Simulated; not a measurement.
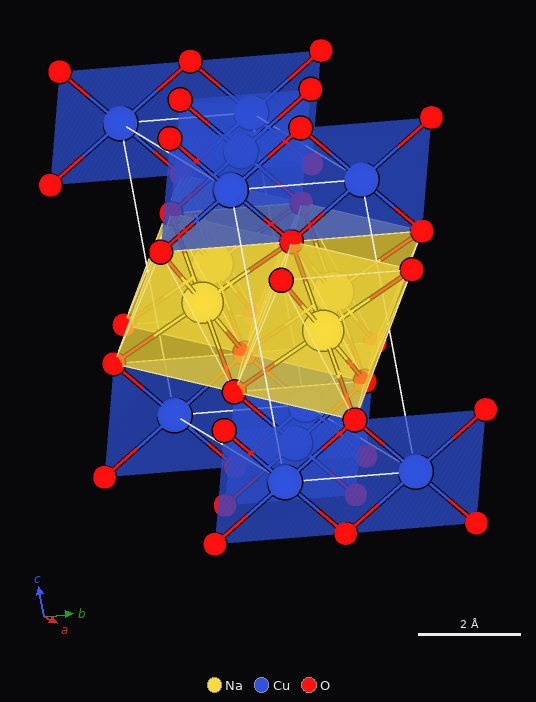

Fig. 1: The input geometry (polyhedral view of the cell 2 times as large as that of the calculation, set on its symmetry axes, seen slightly off an axis; polyhedra are completed across the faces of the cell).

**Geometry relaxation, with input and output: NaCuO₂ (part 1 of 2)**

- system: NaCuO₂ (C2/m, 4 atoms in the cell)
- method: DFT, PBEsol, PAW with the program's default frozen-core files, scalar-relativistic, no spin polarisation

The structure derives from an entry of the Crystallography Open Database. It belongs to a series of runs on one base structure; here: cell and atoms relaxed, PAW files.

## Input
```yaml
crystal:
  lattice:
    - [3.1770268408, -1.374, 0.0]
    - [3.1770268408, 1.374, 0.0]
    - [-3.1215883552, 0.0, 5.2458234995]
  atoms:
    - { symbol: Na, position: [0.5, 0.5, 0.5] }
    - { symbol: Cu, position: [0.0, 0.0, 0.0] }
    - { symbol: O, position: [0.655, 0.655, 0.23] }
    - { symbol: O, position: [0.345, 0.345, 0.77] }
kpoints:
  mp_grid: { grid: [15, 15, 7] }
scf:
  occupations: { method: fermi_dirac, width: 0.05 }
hamiltonian:
  xc: pbesol
  pseudopotentials: { kind: paw }
output:
  forces: true
  stress: true
relax:
  f_tol: 0.005
  max_steps: 50
  cell: {}
```

Run on 1 thread of Arm Neoverse V1, 24 GiB of memory available, shared host.

Command:
```bash
dft run input.yaml --threads 1 --pin off --max-ram 3072MiB --backend cpu --events-out ev --progress --plain --runs-dir out
```

## Log
```
Engine: dft, aarch64-unknown-linux-gnu
Pseudopotentials: kind: paw
Pseudopotential: Na, paw, valence charge 9, recommended cutoff 420 eV (normal), Na.paw
Pseudopotential: Cu, paw, valence charge 19, recommended cutoff 420 eV (normal), Cu.paw
Pseudopotential: O, paw, valence charge 6, recommended cutoff 420 eV (normal), O.paw
Functional definition: PBEsol
  exchange = pbesol_x
  correlation = pbesol_c
Crystal: 4 atoms, lattice volume = 45.799 Å³
Basis set: ecut = 420 eV, 897 PW (Γ), exchange–correlation on 48×48×90 points (8 copies of the dense FFT grid, shifted against one another)
Bands: 24, of which v1, the nominal top of the filled ones, is band 20 counted from 1 (19 counted from 0)
Symmetry: 4 space group operations
Space group: C2/m (ITA 12), of the structure as read, at distance tolerance 3.6e-5 Å
k-points: 424 of 1575
Non-local potential: Na, projectors of the file, l = 0: 3, l = 1: 2, l = 2: 1
Non-local potential: Cu, projectors of the file, l = 0: 3, l = 1: 2, l = 2: 3, l = 3: 1
Non-local potential: O, projectors of the file, l = 0: 2, l = 1: 2, l = 2: 1
PAW form: soft (Blöchl's): semilocal exchange-correlation on the pseudo side does not see the compensation charge
PAW frozen core: Na, regenerated for the run's functional, and the local potential with it (the file was generated under x = pbe(κ = 0.804, μ = 0.2195149727645171), c = pbe(β = 0.06672455060314922))
PAW frozen core: Cu, regenerated for the run's functional, and the local potential with it (the file was generated under x = pbe(κ = 0.804, μ = 0.2195149727645171), c = pbe(β = 0.06672455060314922))
PAW frozen core: O, regenerated for the run's functional, and the local potential with it (the file was generated under x = pbe(κ = 0.804, μ = 0.2195149727645171), c = pbe(β = 0.06672455060314922))
PAW one-centre angular grid: Na, 110 points (default); XC on 64 Gauss nodes
PAW one-centre angular grid: Cu, 590 points (default); XC on 64 Gauss nodes
PAW one-centre angular grid: O, 110 points (default); XC on 64 Gauss nodes
Initial density: superposition of atomic densities (neutral atoms: chi_scale 0, normalization atom), corrected by the library's trained network
Initial wavefunctions: pseudopotential atomic-orbital guess
Functional: x = pbesol(κ = 0.804, μ = 0.12345679012345678), c = pbesol(β = 0.046)
SCF iter   1: F=—  HF=-9185.270427 eV  |F-HF|=—  |Δ(HF+E_count)|=         —  Δρ=1.59e-2  dr2=7.46e-2  ethr=1.77e-3  ⟨swp⟩=5.9  Hψ=42332  notcnv=0
preconditioner: auto → Resta (q_TF=auto, 2.667 Å⁻¹)  ε∞=5.0  [insulator: Δε(μ)=0.431 eV  Ē_g=15.078 eV  σ=0.050 eV  W_gap=0.96  n_scr=18 (ndim 8)  ℏωp=30.1 eV  f_vac=0.077  D(μ)=0.02/eV (n_scr^D=0)  ε∞_Penn≈5.0]
SCF iter   2: F=—  HF=-9185.247542 eV  |F-HF|=—  |Δ(HF+E_count)|=   2.29e-2  Δρ=4.91e-3  dr2=6.51e-3  ethr=1.86e-4  ⟨swp⟩=2.1  Hψ=19674  notcnv=0
SCF iter   3: F=—  HF=-9185.248091 eV  |F-HF|=—  |Δ(HF+E_count)|=   5.50e-4  Δρ=7.16e-3  dr2=1.53e-2  ethr=1.63e-5  ⟨swp⟩=2.0  Hψ=20334  notcnv=0
SCF iter   4: F=—  HF=-9185.245665 eV  |F-HF|=—  |Δ(HF+E_count)|=   2.43e-3  Δρ=1.19e-3  dr2=3.60e-4  ethr=1.63e-5  ⟨swp⟩=2.0  Hψ=15113  notcnv=0
SCF iter   5: F=—  HF=-9185.245603 eV  |F-HF|=—  |Δ(HF+E_count)|=   6.21e-5  Δρ=4.16e-4  dr2=6.15e-5  ethr=9.00e-7  ⟨swp⟩=2.7  Hψ=18039  notcnv=0
SCF iter   6: F=—  HF=-9185.245616 eV  |F-HF|=—  |Δ(HF+E_count)|=   1.24e-5  Δρ=1.25e-4  dr2=4.90e-6  ethr=1.54e-7  ⟨swp⟩=2.5  Hψ=15410  notcnv=0
SCF iter   7: F=—  HF=-9185.245616 eV  |F-HF|=—  |Δ(HF+E_count)|=   3.92e-8  Δρ=4.56e-5  dr2=7.68e-7  ethr=1.22e-8  ⟨swp⟩=2.0  Hψ=16597  notcnv=0
SCF iter   8: F=—  HF=-9185.245616 eV  |F-HF|=—  |Δ(HF+E_count)|=   1.52e-7  Δρ=2.46e-5  dr2=2.24e-7  ethr=1.92e-9  ⟨swp⟩=1.0  Hψ=10176  notcnv=0
SCF iter   9: F=-9185.245616 eV  HF=-9185.245616 eV  |F-HF|=1.03e-9  |Δ(HF+E_count)|=   1.18e-8  Δρ=3.51e-6  dr2=4.75e-9  ethr=2.50e-10  ⟨swp⟩=4.0  Hψ=35506  notcnv=0
SCF 1 converged in 9 iterations: F = -9185.245616 eV  dr2 = 4.75e-9
  greatest PAW one-centre occupation: 1.000 electrons in one spin orbital (limit 2), on the Cu atom at site 1 (counted from 0), in its partial waves of l = 0
relax step   1: F+E_penalty+E_count = -9185.24561583 eV  Δ(F+E_penalty+E_count) = +0.000e0 eV  max|allowed force component| = 4.948e-1 eV/Å  Δτ_max = 0.0000 Å  P = -2.043 GPa  Ω = 45.799 Å³  (9 SCF iters, dr2 threshold 1.00e-7 eV, accepted)
Crystal: 4 atoms, lattice volume = 45.923 Å³
Basis set: ecut = 420 eV, 887 PW (Γ), exchange–correlation on 48×48×90 points (8 copies of the dense FFT grid, shifted against one another)
Initial density: handed on by an earlier stage of this run
Initial wavefunctions: those handed on with the density
iter 1 solved again at ethr=4.05e-6 eV; its pass at ethr=3.10e-3 eV (dr2=1.62e-3 eV) is discarded
SCF iter   1: F=—  HF=-9185.259172 eV  |F-HF|=—  |Δ(HF+E_count)|=         —  Δρ=2.30e-3  dr2=1.63e-3  ethr=4.05e-6  ⟨swp⟩=1.1  Hψ=50825  notcnv=0
preconditioner: auto → Resta (q_TF=auto, 2.666 Å⁻¹)  ε∞=4.9  [insulator: Δε(μ)=0.435 eV  Ē_g=15.159 eV  σ=0.050 eV  W_gap=0.96  n_scr=18 (ndim 8)  ℏωp=30.0 eV  f_vac=0.070  D(μ)=0.02/eV (n_scr^D=0)  ε∞_Penn≈4.9]
SCF iter   2: F=—  HF=-9185.258982 eV  |F-HF|=—  |Δ(HF+E_count)|=   1.90e-4  Δρ=1.60e-3  dr2=7.28e-4  ethr=4.05e-6  ⟨swp⟩=2.1  Hψ=15261  notcnv=0
SCF iter   3: F=—  HF=-9185.258890 eV  |F-HF|=—  |Δ(HF+E_count)|=   9.22e-5  Δρ=8.71e-4  dr2=2.05e-4  ethr=1.82e-6  ⟨swp⟩=2.0  Hψ=14284  notcnv=0
SCF iter   4: F=—  HF=-9185.258865 eV  |F-HF|=—  |Δ(HF+E_count)|=   2.45e-5  Δρ=3.56e-4  dr2=3.17e-5  ethr=5.13e-7  ⟨swp⟩=1.9  Hψ=13203  notcnv=0
SCF iter   5: F=—  HF=-9185.258865 eV  |F-HF|=—  |Δ(HF+E_count)|=   7.53e-7  Δρ=9.88e-5  dr2=3.47e-6  ethr=7.93e-8  ⟨swp⟩=1.2  Hψ=11251  notcnv=0
SCF iter   6: F=-9185.258864 eV  HF=-9185.258864 eV  |F-HF|=4.55e-8  |Δ(HF+E_count)|=   6.64e-8  Δρ=1.79e-5  dr2=1.36e-7  ethr=1.00e-9  ⟨swp⟩=3.0  Hψ=40132  notcnv=0
SCF 2 converged in 6 iterations: F = -9185.258864 eV  dr2 = 1.36e-7
relax step   2: F+E_penalty+E_count = -9185.25886443 eV  Δ(F+E_penalty+E_count) = -1.325e-2 eV  max|allowed force component| = 2.884e-1 eV/Å  Δτ_max = 0.0037 Å  P = -1.319 GPa  Ω = 45.923 Å³  energy of the carried Pulay correction = -4.620e-4 eV  (6 SCF iters, dr2 threshold 4.00e-7 eV, accepted)
Crystal: 4 atoms, lattice volume = 45.938 Å³
Basis set: ecut = 420 eV, 895 PW (Γ), exchange–correlation on 48×48×90 points (8 copies of the dense FFT grid, shifted against one another)
iter 1 solved again at ethr=1.62e-5 eV; its pass at ethr=3.10e-3 eV (dr2=6.46e-3 eV) is discarded
SCF iter   1: F=—  HF=-9185.268377 eV  |F-HF|=—  |Δ(HF+E_count)|=         —  Δρ=4.46e-3  dr2=6.44e-3  ethr=1.62e-5  ⟨swp⟩=1.0  Hψ=50986  notcnv=0
preconditioner: auto → Resta (q_TF=auto, 2.666 Å⁻¹)  ε∞=4.9  [insulator: Δε(μ)=0.486 eV  Ē_g=15.223 eV  σ=0.050 eV  W_gap=0.98  n_scr=18 (ndim 8)  ℏωp=30.0 eV  f_vac=0.075  D(μ)=0.01/eV (n_scr^D=0)  ε∞_Penn≈4.9]
SCF iter   2: F=—  HF=-9185.268055 eV  |F-HF|=—  |Δ(HF+E_count)|=   3.22e-4  Δρ=3.90e-3  dr2=4.34e-3  ethr=1.61e-5  ⟨swp⟩=2.0  Hψ=16280  notcnv=0
SCF iter   3: F=—  HF=-9185.267314 eV  |F-HF|=—  |Δ(HF+E_count)|=   7.41e-4  Δρ=1.32e-3  dr2=4.76e-4  ethr=1.08e-5  ⟨swp⟩=2.0  Hψ=14580  notcnv=0
SCF iter   4: F=—  HF=-9185.267258 eV  |F-HF|=—  |Δ(HF+E_count)|=   5.62e-5  Δρ=4.98e-4  dr2=6.23e-5  ethr=1.19e-6  ⟨swp⟩=1.3  Hψ=11284  notcnv=0
SCF iter   5: F=—  HF=-9185.267263 eV  |F-HF|=—  |Δ(HF+E_count)|=   5.45e-6  Δρ=8.15e-5  dr2=3.57e-6  ethr=1.56e-7  ⟨swp⟩=2.2  Hψ=16360  notcnv=0
SCF iter   6: F=-9185.267264 eV  HF=-9185.267264 eV  |F-HF|=1.50e-7  |Δ(HF+E_count)|=   6.68e-7  Δρ=2.08e-5  dr2=1.76e-7  ethr=1.00e-9  ⟨swp⟩=3.0  Hψ=41457  notcnv=0
SCF 3 converged in 6 iterations: F = -9185.267264 eV  dr2 = 1.76e-7
relax step   3: F+E_penalty+E_count = -9185.26726358 eV  Δ(F+E_penalty+E_count) = -8.399e-3 eV  max|allowed force component| = 1.988e-2 eV/Å  Δτ_max = 0.0083 Å  P = +0.133 GPa  Ω = 45.938 Å³  energy of the carried Pulay correction = -5.191e-4 eV  (6 SCF iters, dr2 threshold 4.00e-7 eV, accepted)
Crystal: 4 atoms, lattice volume = 46.026 Å³
iter 1 solved again at ethr=4.19e-7 eV; its pass at ethr=3.10e-3 eV (dr2=1.68e-4 eV) is discarded
SCF iter   1: F=—  HF=-9185.267080 eV  |F-HF|=—  |Δ(HF+E_count)|=         —  Δρ=7.86e-4  dr2=1.65e-4  ethr=4.19e-7  ⟨swp⟩=2.0  Hψ=49710  notcnv=0
preconditioner: auto → Resta (q_TF=auto, 2.665 Å⁻¹)  ε∞=4.9  [insulator: Δε(μ)=0.471 eV  Ē_g=15.213 eV  σ=0.050 eV  W_gap=0.98  n_scr=18 (ndim 8)  ℏωp=30.0 eV  f_vac=0.077  D(μ)=0.01/eV (n_scr^D=0)  ε∞_Penn≈4.9]
SCF iter   2: F=—  HF=-9185.267087 eV  |F-HF|=—  |Δ(HF+E_count)|=   6.89e-6  Δρ=7.87e-4  dr2=1.65e-4  ethr=4.12e-7  ⟨swp⟩=2.0  Hψ=17028  notcnv=0
SCF iter   3: F=—  HF=-9185.267057 eV  |F-HF|=—  |Δ(HF+E_count)|=   3.03e-5  Δρ=2.36e-4  dr2=1.50e-5  ethr=4.12e-7  ⟨swp⟩=2.0  Hψ=14202  notcnv=0
SCF iter   4: F=—  HF=-9185.267055 eV  |F-HF|=—  |Δ(HF+E_count)|=   1.95e-6  Δρ=6.08e-5  dr2=1.06e-6  ethr=3.75e-8  ⟨swp⟩=2.2  Hψ=14183  notcnv=0
SCF iter   5: F=—  HF=-9185.267055 eV  |F-HF|=—  |Δ(HF+E_count)|=   6.88e-8  Δρ=2.47e-5  dr2=2.25e-7  ethr=5.29e-10  ⟨swp⟩=4.0  Hψ=37329  notcnv=0
SCF iter   6: F=-9185.267055 eV  HF=-9185.267055 eV  |F-HF|=4.76e-9  |Δ(HF+E_count)|=   4.17e-8  Δρ=5.30e-6  dr2=7.65e-9  ethr=5.29e-10  ⟨swp⟩=4.0  Hψ=33733  notcnv=0
SCF 4 converged in 6 iterations: F = -9185.267055 eV  dr2 = 7.65e-9
relax step   4: F+E_penalty+E_count = -9185.26705483 eV  Δ(F+E_penalty+E_count) = +2.088e-4 eV  max|allowed force component| = 3.102e-3 eV/Å  Δτ_max = 0.0023 Å  P = -0.051 GPa  Ω = 46.026 Å³  energy of the carried Pulay correction = -8.444e-4 eV  (6 SCF iters, dr2 threshold 2.12e-7 eV, accepted)
Crystal: 4 atoms, lattice volume = 45.992 Å³
iter 1 solved again at ethr=3.92e-8 eV; its pass at ethr=3.10e-3 eV (dr2=1.57e-5 eV) is discarded
SCF iter   1: F=—  HF=-9185.267192 eV  |F-HF|=—  |Δ(HF+E_count)|=         —  Δρ=2.65e-4  dr2=1.51e-5  ethr=3.92e-8  ⟨swp⟩=2.4  Hψ=48667  notcnv=0
preconditioner: auto → Resta (q_TF=auto, 2.666 Å⁻¹)  ε∞=4.9  [insulator: Δε(μ)=0.474 eV  Ē_g=15.216 eV  σ=0.050 eV  W_gap=0.98  n_scr=18 (ndim 8)  ℏωp=30.0 eV  f_vac=0.077  D(μ)=0.01/eV (n_scr^D=0)  ε∞_Penn≈4.9]
SCF iter   2: F=—  HF=-9185.267197 eV  |F-HF|=—  |Δ(HF+E_count)|=   4.35e-6  Δρ=2.13e-4  dr2=1.03e-5  ethr=3.77e-8  ⟨swp⟩=2.0  Hψ=14312  notcnv=0
SCF iter   3: F=—  HF=-9185.267192 eV  |F-HF|=—  |Δ(HF+E_count)|=   4.74e-6  Δρ=1.01e-4  dr2=2.53e-6  ethr=2.59e-8  ⟨swp⟩=2.0  Hψ=14286  notcnv=0
SCF iter   4: F=—  HF=-9185.267192 eV  |F-HF|=—  |Δ(HF+E_count)|=   3.40e-7  Δρ=2.92e-5  dr2=2.15e-7  ethr=6.33e-9  ⟨swp⟩=1.0  Hψ=10176  notcnv=0
SCF iter   5: F=—  HF=-9185.267192 eV  |F-HF|=—  |Δ(HF+E_count)|=   1.52e-9  Δρ=7.14e-6  dr2=1.59e-8  ethr=5.36e-10  ⟨swp⟩=2.2  Hψ=14006  notcnv=0
SCF iter   6: F=-9185.267192 eV  HF=-9185.267192 eV  |F-HF|=5.53e-10  |Δ(HF+E_count)|=   1.75e-9  Δρ=2.23e-6  dr2=1.92e-9  ethr=2.81e-11  ⟨swp⟩=4.0  Hψ=36843  notcnv=0
SCF 5 converged in 6 iterations: F = -9185.267192 eV  dr2 = 1.92e-9
relax step   5: F+E_penalty+E_count = -9185.26719173 eV  Δ(F+E_penalty+E_count) = -1.369e-4 eV  max|allowed force component| = 1.222e-3 eV/Å  Δτ_max = 0.0011 Å  P = +0.000 GPa  Ω = 45.992 Å³  energy of the carried Pulay correction = -7.173e-4 eV  (6 SCF iters, dr2 threshold 1.12e-8 eV, accepted)
Initial wavefunctions: pseudopotential atomic-orbital guess (no wavefunctions were taken with the density)
iter 1 solved again at ethr=2.45e-7 eV; its pass at ethr=3.10e-3 eV (dr2=9.80e-5 eV) is discarded
SCF iter   1: F=—  HF=-9185.269167 eV  |F-HF|=—  |Δ(HF+E_count)|=         —  Δρ=3.71e-4  dr2=3.72e-6  ethr=2.45e-7  ⟨swp⟩=3.0  Hψ=67866  notcnv=0
SCF iter   2: F=—  HF=-9185.269422 eV  |F-HF|=—  |Δ(HF+E_count)|=   2.55e-4  Δρ=1.89e-4  dr2=9.48e-7  ethr=9.31e-9  ⟨swp⟩=2.0  Hψ=14298  notcnv=0
SCF iter   3: F=—  HF=-9185.269508 eV  |F-HF|=—  |Δ(HF+E_count)|=   8.57e-5  Δρ=2.93e-5  dr2=1.17e-7  ethr=2.37e-9  ⟨swp⟩=2.0  Hψ=15264  notcnv=0
SCF iter   4: F=—  HF=-9185.269509 eV  |F-HF|=—  |Δ(HF+E_count)|=   1.10e-6  Δρ=1.44e-5  dr2=6.01e-8  ethr=2.94e-10  ⟨swp⟩=2.0  Hψ=15268  notcnv=0
SCF iter   5: F=—  HF=-9185.269509 eV  |F-HF|=—  |Δ(HF+E_count)|=   1.44e-8  Δρ=2.67e-6  dr2=7.91e-10  ethr=1.50e-10  ⟨swp⟩=2.0  Hψ=12927  notcnv=0
SCF iter   6: F=—  HF=-9185.269509 eV  |F-HF|=—  |Δ(HF+E_count)|=   9.29e-9  Δρ=1.10e-6  dr2=3.70e-10  ethr=1.98e-12  ⟨swp⟩=2.2  Hψ=15293  notcnv=0
SCF iter   7: F=-9185.269509 eV  HF=-9185.269509 eV  |F-HF|=3.64e-12  |Δ(HF+E_count)|=  1.26e-10  Δρ=1.35e-7  dr2=1.25e-11  ethr=1.00e-12  ⟨swp⟩=3.0  Hψ=39905  notcnv=0
SCF 6 converged in 7 iterations: F = -9185.269509 eV  dr2 = 1.25e-11
relax step   6: F+E_penalty+E_count = -9185.26950890 eV  Δ(F+E_penalty+E_count) = -2.317e-3 eV  max|allowed force component| = 1.619e-3 eV/Å  Δτ_max = 0.0000 Å  P = +0.072 GPa  Ω = 45.992 Å³  stress off target by 3.44e-1 GPa  SCF on the basis re-selected at this cell (its energy is not comparable with the rows above)  (7 SCF iters)
basis re-selected at this cell: Δ(F+E_penalty+E_count) = -2.317e-3 eV, ΔP = +0.072 GPa vs the last step (what re-selecting the basis moved, of the pressure what is left beyond the Pulay correction that the steps carried, after the strain that the cell walked since its last selection, with what the two solves' SCF thresholds leave and, on support functions, any second-order correction that the steps lacked; it is no measure of the basis error at this ecutwfc). This SCF's stress stands 3.44e-1 GPa from its target on what of the cell is left free (relax.cell.stress_tol is 5.00e-2 GPa) and its largest allowed force component is 1.62e-3 eV/Å (relax.f_tol is 5.00e-3 eV/Å): not within both, so this SCF does not close the relaxation
Crystal: 4 atoms, lattice volume = 46.132 Å³
iter 1 solved again at ethr=8.16e-7 eV; its pass at ethr=3.10e-3 eV (dr2=3.26e-4 eV) is discarded
SCF iter   1: F=—  HF=-9185.269224 eV  |F-HF|=—  |Δ(HF+E_count)|=         —  Δρ=1.06e-3  dr2=3.22e-4  ethr=8.16e-7  ⟨swp⟩=2.1  Hψ=50508  notcnv=0
preconditioner: auto → Resta (q_TF=auto, 2.664 Å⁻¹)  ε∞=4.9  [insulator: Δε(μ)=0.476 eV  Ē_g=15.208 eV  σ=0.050 eV  W_gap=0.98  n_scr=18 (ndim 8)  ℏωp=29.9 eV  f_vac=0.081  D(μ)=0.01/eV (n_scr^D=0)  ε∞_Penn≈4.9]
SCF iter   2: F=—  HF=-9185.269220 eV  |F-HF|=—  |Δ(HF+E_count)|=   3.94e-6  Δρ=1.04e-3  dr2=2.90e-4  ethr=8.06e-7  ⟨swp⟩=2.0  Hψ=18232  notcnv=0
SCF iter   3: F=—  HF=-9185.269163 eV  |F-HF|=—  |Δ(HF+E_count)|=   5.69e-5  Δρ=3.46e-4  dr2=3.17e-5  ethr=7.24e-7  ⟨swp⟩=2.0  Hψ=14020  notcnv=0
SCF iter   4: F=—  HF=-9185.269158 eV  |F-HF|=—  |Δ(HF+E_count)|=   5.10e-6  Δρ=9.65e-5  dr2=2.37e-6  ethr=7.94e-8  ⟨swp⟩=2.3  Hψ=13585  notcnv=0
SCF iter   5: F=—  HF=-9185.269158 eV  |F-HF|=—  |Δ(HF+E_count)|=   5.22e-7  Δρ=6.18e-5  dr2=1.00e-6  ethr=5.93e-9  ⟨swp⟩=2.0  Hψ=14202  notcnv=0
SCF iter   6: F=-9185.269158 eV  HF=-9185.269158 eV  |F-HF|=1.35e-8  |Δ(HF+E_count)|=   2.04e-7  Δρ=6.65e-6  dr2=1.19e-8  ethr=7.40e-10  ⟨swp⟩=3.0  Hψ=36903  notcnv=0
SCF 7 converged in 6 iterations: F = -9185.269158 eV  dr2 = 1.19e-8
relax step   7: F+E_penalty+E_count = -9185.26915798 eV  Δ(F+E_penalty+E_count) = +3.509e-4 eV  max|allowed force component| = 3.211e-3 eV/Å  Δτ_max = 0.0027 Å  P = +0.007 GPa  Ω = 46.132 Å³  energy of the carried Pulay correction = -6.278e-4 eV  (6 SCF iters, dr2 threshold 2.96e-7 eV, accepted)
Crystal: 4 atoms, lattice volume = 46.153 Å³
Basis set: ecut = 420 eV, 901 PW (Γ), exchange–correlation on 48×48×90 points (8 copies of the dense FFT grid, shifted against one another)
iter 1 solved again at ethr=1.72e-7 eV; its pass at ethr=3.10e-3 eV (dr2=6.88e-5 eV) is discarded
SCF iter   1: F=—  HF=-9185.269122 eV  |F-HF|=—  |Δ(HF+E_count)|=         —  Δρ=7.90e-4  dr2=7.09e-5  ethr=1.72e-7  ⟨swp⟩=2.1  Hψ=49081  notcnv=0
preconditioner: auto → Resta (q_TF=auto, 2.664 Å⁻¹)  ε∞=4.9  [insulator: Δε(μ)=0.479 eV  Ē_g=15.205 eV  σ=0.050 eV  W_gap=0.98  n_scr=18 (ndim 8)  ℏωp=29.9 eV  f_vac=0.081  D(μ)=0.01/eV (n_scr^D=0)  ε∞_Penn≈4.9]
SCF iter   2: F=—  HF=-9185.269101 eV  |F-HF|=—  |Δ(HF+E_count)|=   2.03e-5  Δρ=3.81e-4  dr2=1.91e-5  ethr=1.72e-7  ⟨swp⟩=2.8  Hψ=15264  notcnv=0
SCF iter   3: F=—  HF=-9185.269105 eV  |F-HF|=—  |Δ(HF+E_count)|=   3.36e-6  Δρ=3.60e-4  dr2=3.78e-5  ethr=4.78e-8  ⟨swp⟩=2.0  Hψ=18620  notcnv=0
SCF iter   4: F=—  HF=-9185.269098 eV  |F-HF|=—  |Δ(HF+E_count)|=   6.32e-6  Δρ=5.83e-5  dr2=6.26e-7  ethr=4.78e-8  ⟨swp⟩=2.0  Hψ=14297  notcnv=0
SCF iter   5: F=—  HF=-9185.269098 eV  |F-HF|=—  |Δ(HF+E_count)|=   4.64e-7  Δρ=1.24e-5  dr2=5.06e-8  ethr=1.56e-9  ⟨swp⟩=2.6  Hψ=14430  notcnv=0
SCF iter   6: F=-9185.269098 eV  HF=-9185.269098 eV  |F-HF|=2.62e-10  |Δ(HF+E_count)|=   1.14e-8  Δρ=3.03e-6  dr2=2.91e-9  ethr=2.41e-11  ⟨swp⟩=4.0  Hψ=35674  notcnv=0
SCF 8 converged in 6 iterations: F = -9185.269098 eV  dr2 = 2.91e-9
relax step   8: F+E_penalty+E_count = -9185.26909779 eV  Δ(F+E_penalty+E_count) = +6.019e-5 eV  max|allowed force component| = 1.187e-3 eV/Å  Δτ_max = 0.0034 Å  P = +0.003 GPa  Ω = 46.153 Å³  energy of the carried Pulay correction = -7.221e-4 eV  (6 SCF iters, dr2 threshold 9.65e-9 eV, accepted)
iter 1 solved again at ethr=2.31e-7 eV; its pass at ethr=3.10e-3 eV (dr2=9.25e-5 eV) is discarded
```

Timing: the run behind this (4 atoms in its input) took 4.2 min (wall time) on one thread of Arm Neoverse V1. The machine was shared with other jobs. The program was a development build.
